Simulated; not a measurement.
System: TaN (slab).

The calculation's input:

```
crystal:
  lattice:
    - [2.9239890447, 0.0, 0.0]
    - [-1.4619945224, 3.8279708918, 0.0]
    - [0.0, 0.0, 26.0776217344]
  atoms:
    - { symbol: "N", position: [0.7187990825, 0.437598165, 0.287602914] }
    - { symbol: Ta, position: [0.1511316513, 0.3022633026, 0.3482877957] }
    - { symbol: "N", position: [0.437598165, 0.8751963301, 0.360424772] }
    - { symbol: Ta, position: [0.8699307338, 0.7398614676, 0.4211096538] }
    - { symbol: "N", position: [0.1563972476, 0.3127944951, 0.4332466301] }
    - { symbol: Ta, position: [0.5887298163, 0.1774596327, 0.4939315118] }
    - { symbol: "N", position: [0.8751963301, 0.7503926602, 0.5060684882] }
    - { symbol: Ta, position: [0.3075288989, 0.6150577977, 0.5667533699] }
    - { symbol: "N", position: [0.5939954126, 0.1879908252, 0.5788903462] }
    - { symbol: Ta, position: [0.0263279814, 0.0526559627, 0.639575228] }
    - { symbol: "N", position: [0.3127944951, 0.6255889903, 0.6517122043] }
    - { symbol: Ta, position: [0.7451270639, 0.4902541278, 0.712397086] }
basis:
  ecutwfc: 420
kpoints:
  mp_grid: { grid: [13, 9, 1] }
hamiltonian:
  xc: pbesol
scf:
  occupations: { method: gaussian, width: 0.1 }
output:
  forces: true
  eigenvalues: true
  write_density: true
  write_potential: true
  elf: true
  volumetric_format: npy
relax:
  adjacent_minimum: "off"
  f_tol: 0.02
  max_steps: 60
efield:
  axis: 3
  dipole_correction: true
  ramp_width: 0.04
```

Command:

```sh
dft run input.yaml --threads 1 --pin off --max-ram 2560MiB --backend cpu --events-out ev --progress --plain --runs-dir out
```

The fields are those of the run's last geometry, not of the input's.

Level of theory: DFT PBEsol, scalar-relativistic, plane waves, PAW.

### What can the converged valence pseudo-density and electron localisation function tell about the bonding?

Ta–N (2.20 Å): the density is about 0.58 e/Å³ at the midpoint; the ELF peaks at about 0.80 in the valence shell of N, 0.6 Å from its nucleus, and is about 0.20 at the midpoint (no localised pair shows between them).
Ta–Ta (2.92 Å): the density is about 0.3 e/Å³ at the midpoint; the ELF is about 0.30 at the midpoint.

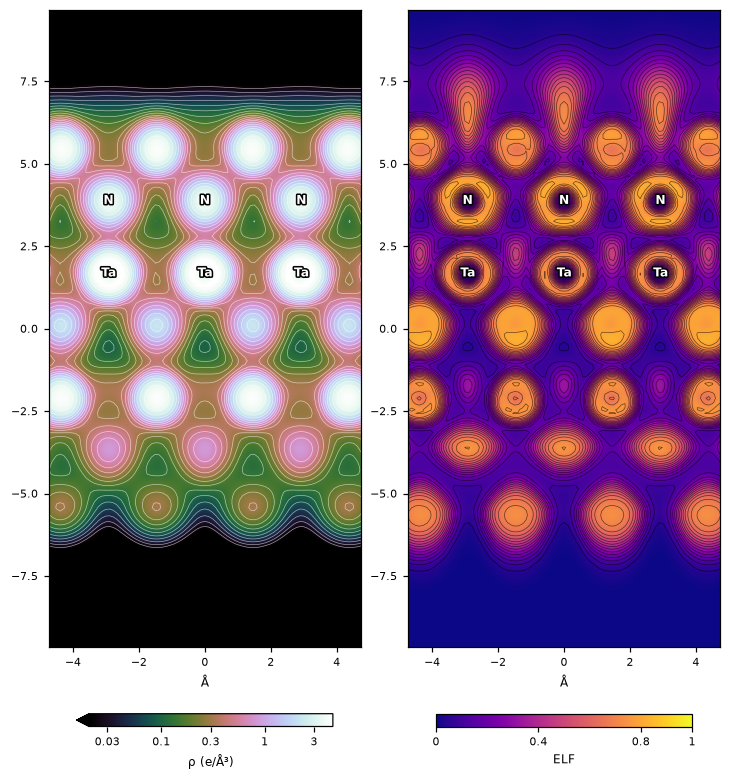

Computed valence pseudo-density and electron localisation function on the (010) plane of the calculation cell, a cut from vacuum to vacuum, in this order. Atoms just off the plane (N, 0.5 Å away and Ta, 0.5 Å away) can leave unmarked features too.

The density is the valence pseudo-density of a PAW calculation; it isn't the true density close to the nuclei.

Time and hardware: the PBEsol relaxation behind this (12 atoms in its input) took 20 min on one thread of Intel Xeon at 2.7 GHz, with a peak memory of 1 GiB. The host was shared, so the time is rough. The program was a development build.
